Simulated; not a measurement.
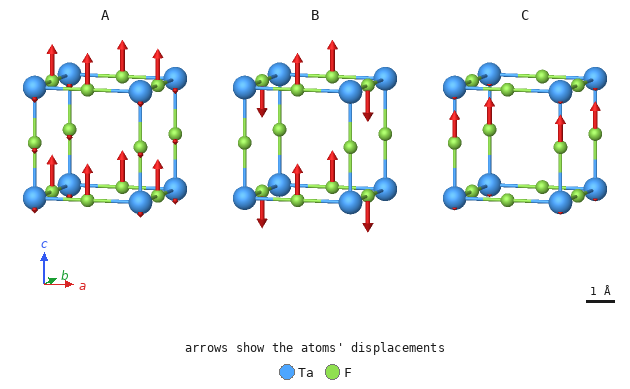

Three optical modes of a crystal of TaF$_{3}$ at 0.98 times its rest volume at the zone centre, in no order (one member of each degenerate set). Displacements are drawn as red arrows; their common scale and sign are arbitrary. The picture is a ball-and-stick view of the cell of the calculation, seen slightly off an axis.

The calculation used DFT PBEsol, scalar-relativistic, plane waves, PAW. (plane-wave cutoff 420 eV; k-point mesh 10 × 10 × 10; occupations fermi dirac; smearing width 0.15 eV; no spin polarisation)

The frequencies depend somewhat on the k-mesh and the smearing.

> Rank the modes by frequency, softest first.

B (223 cm⁻¹), A (255 cm⁻¹), C (570 cm⁻¹). B, T₂u: The Ta atoms stay at rest; all motion is along c; atoms of one kind move against one another, with no net shift of their sublattice; the F–Ta bond lengths don't change to first order, so for these it is a bending, tilting or sliding motion. A, T₁u: All motion is along c; the F–Ta bond lengths don't change to first order, so for these it is a bending, tilting or sliding motion; the kinetic energy is shared as F 85 %, Ta 15 %. C, T₁u: All motion is along c; of the bonds it mainly stretches F–Ta, some lengthening while others shorten; the kinetic energy is shared as F 91 %, Ta 9 %. The crystal is metallic in this run.

Run time: the PBEsol phonon run behind this took 1.7 min on one thread of Arm Neoverse V2, with a peak memory of 1.1 GiB. Command: `dft run input.yaml --threads 1 --pin off --max-ram 3072MiB --backend cpu --events-out ev --progress --plain --runs-dir out`. The host was shared, so the time is rough. The program was a development build.
